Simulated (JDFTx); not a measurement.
**A series of single points on RbBr**

System: RbBr (Fm-3m, 2 atoms in the cell).
Method: Kohn-Sham DFT of a periodic cell, RPBE, PseudoDojo-SR-PBE-0.5-standard, no spin polarisation (JDFTx 1.7.0 (patched build)).

The 7 runs differ only in the geometry, by an even scaling of the cell at fixed fractional positions. The structure derives from an entry of the Crystallography Open Database.

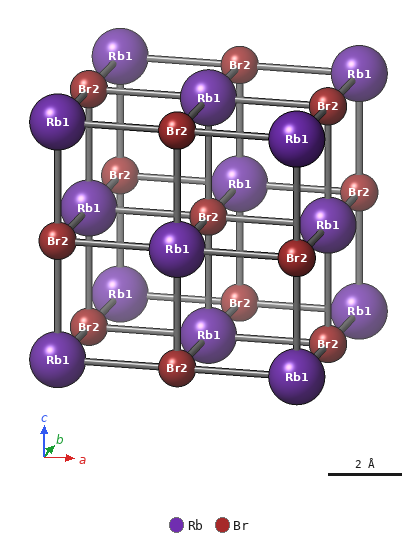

Figure 1. The structure of run 4 (ball-and-stick view of the cell 4 times as large as that of the calculation, set on its symmetry axes, seen slightly off an axis; atoms are numbered from 1 in the order of the input).

**Input of run 4**
```
lattice Face-Centered Cubic 12.9521828582
coords-type Lattice
ion Rb     0.0000000000     0.0000000000     0.0000000000 1
ion Br     0.5000000000     0.5000000000     0.5000000000 1

ion-species pseudo/Rb.upf
ion-species pseudo/Br.upf
elec-cutoff 23 184
elec-ex-corr gga-x-rpbe gga-c-pbe
kpoint-folding 7 7 7
elec-smearing Fermi 0.0018374661
elec-n-bands 14
electronic-SCF nIterations 100 energyDiffThreshold 1e-09
electronic-minimize nIterations 30 energyDiffThreshold 1e-7
forces-output-coords Cartesian

dump-name run.$VAR
dump End Ecomponents EigStats BandEigs Kpoints Forces Stress ElecDensity Dtot KEdensity
```

Command:
```bash
jdftx -c 1 -i RbBr.in -o RbBr.out
```

Lattice vectors (Å) and fractional positions of run 4:
```
   0.000000    3.427000    3.427000
   3.427000    0.000000    3.427000
   3.427000    3.427000    0.000000
Rb  0.000000  0.000000  0.000000
Br  0.500000  0.500000  0.500000
```

Run 3 has the same physical settings and fractional positions; its lattice vectors (Å) are:
```
   0.000000    3.403999    3.403999
   3.403999    0.000000    3.403999
   3.403999    3.403999    0.000000
```

**Results, with one run withheld**

```tsv
run	volume per atom (Å³)	free energy per atom, from the lowest run given (meV)	pressure (GPa)	gap on the mesh (eV)
1	37.833	69.51	3.54	4.87
2	38.638	52.81	3.06	4.81
3	39.443	?	?	?
4	40.248	26.16	2.22	4.70
5	41.053	15.79	1.86	4.64
6	41.858	7.12	1.54	4.59
7	42.663	0.00	1.25	4.54
```

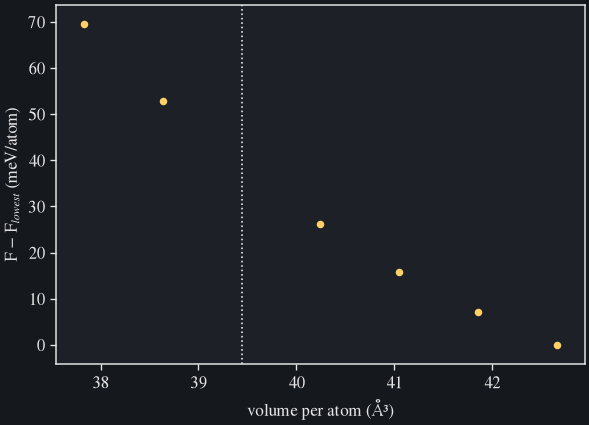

Figure 2. Free energy per atom of the runs given; the dotted line marks run 3.

What should run 3 give?

A cubic polynomial in V^(−2/3) (the Birch–Murnaghan form), fitted to the 6 runs given, misses them by under 0.01 meV per atom. With x = V^(−2/3) − 0.08504 Å⁻², it reads F = 25.104 + 9820 x + 5.8739e+05 x² + 2.5333e+06 x³ (meV per atom). At run 3 it gives 38.44 meV per atom, and the run itself gives 38.44. The slope of the fit gives a pressure −dF/dV of 2.64 GPa there, and the run prints 2.61 GPa. The fit has no minimum inside this range. The gap on the mesh goes, without turning, from 4.87 eV in run 1 to 4.54 eV in run 7; run 3 has 4.75 eV. These are gaps of this functional on this mesh, which can miss the band edges; they aren't the measured gap.

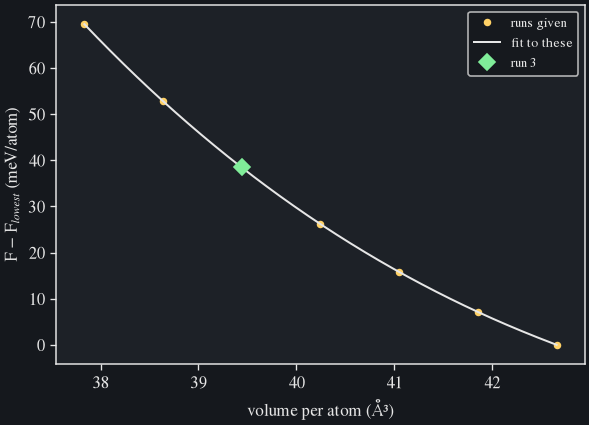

Figure 3. The fit and the withheld run.

**Some lines of the output (run 3)**
```
[...]
elec-smearing Fermi 0.00183747
unit cell volume = 532.347
     Etot =      -37.9423643274391083
        F =      -37.9423643274393640
	HOMO-LUMO gap: +0.174631
	Optical gap  : +0.174631 at state 0 ( [ +0.000000 +0.000000 +0.000000 ] spin 0 )
```

Notes on the run: WARNING: large normalization error in atomic orbital 2s (integral: 0.975321).

Run times: 7 timed runs behind this (RPBE equation of state; inputs of 2 atoms) took 31 to 61 s of wall time each (median 34 s), on one thread of Arm Neoverse V2. The hosts were shared, so the times are rough.
